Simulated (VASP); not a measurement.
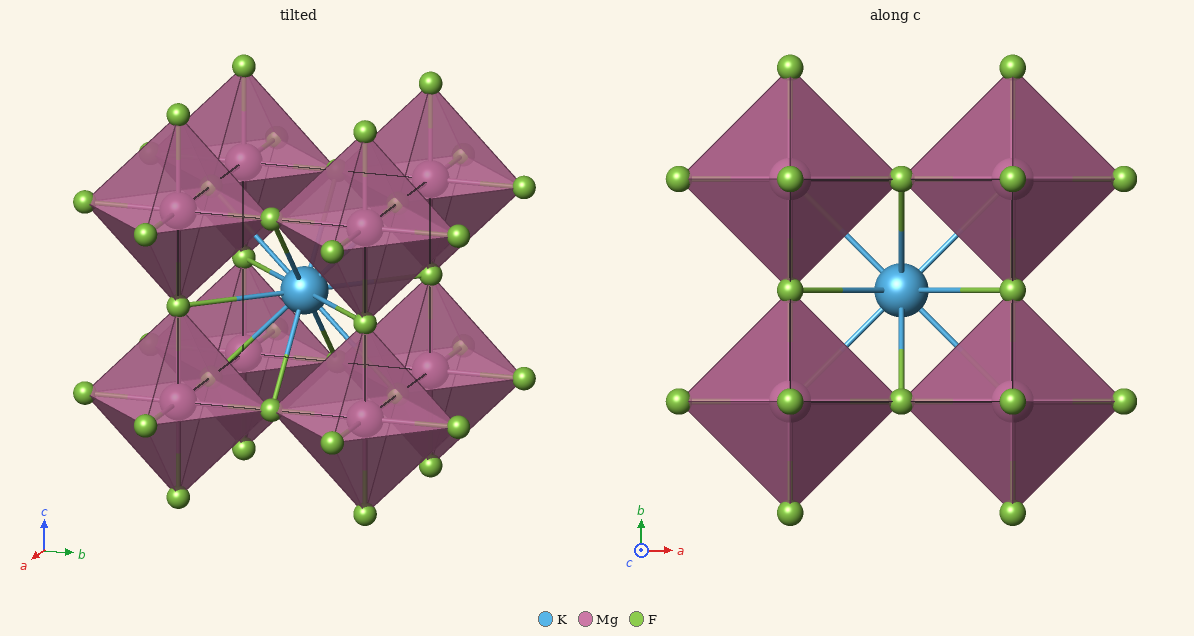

KMgF3, cubic perovskite, space group Pm-3m (No. 221), a = 3.986 Å, b = 3.986 Å, c = 3.986 Å, α = 90.00°, β = 90.00°, γ = 90.00°. Polyhedral representation of a periodic structure, projected slightly off an axis and along the c axis. Atoms at the boundary of the conventional unit cell (the box) are drawn once for each face, edge or corner they touch. Some atoms of the next cells are drawn as well. This one geometry was run with four functionals. The cell is a structure as deposited in the Crystallography Open Database.

Alike in all runs: VASP 6.6.1; VASP's PAW PBE potentials, release 64 (K_sv, Mg, F); cutoff 520 eV; k mesh 4 × 4 × 4 on the run's cell of 5 atoms; occupations gaussian, width 0.02 eV; no spin polarisation; no spin-orbit coupling.

| level | pressure (GPa) | gap (eV) |
| --- | --- | --- |
| HSE06 | 1.0 | 9.56 |
| PBE0 | 0.8 | 10.30 |
| HSE03 | 1.0 | 9.25 |
| r2SCAN-EpsX | ? | ? |

**What does r2SCAN-EpsX give?**

Pressure -3.1 GPa; gap 13.41 eV. That is the lowest pressure of all.

**Order the levels by the equilibrium volume that these pressures point to, smallest first.**

r2SCAN-EpsX (-3.1 GPa), PBE0 (0.8 GPa), HSE06 and HSE03 (1.0 GPa). A higher pressure at one volume points to a larger equilibrium volume, as long as the bulk moduli are alike; rows a few tenths of a GPa apart can't be told apart.

Gaps are the least found on the k-mesh or band path.

Caveat: rows whose functional differs from that of their potentials carry a shift in pressure and volume, which can reorder them.

Wall times with 5 atoms in the input: PBE0 band structure, 4.6 min; HSE03 band structure, 4.7 min; HSE06 band structure, 5 min; r2SCAN-EpsX band structure, 6.8 min. They ran on 4 MPI ranks of Intel Xeon 6975P-C (Granite Rapids). Launch command: `mpirun -np 4 vasp_std > vasp.out`. The times give a sense of scale, and aren't a controlled comparison. The hosts were shared with other jobs.
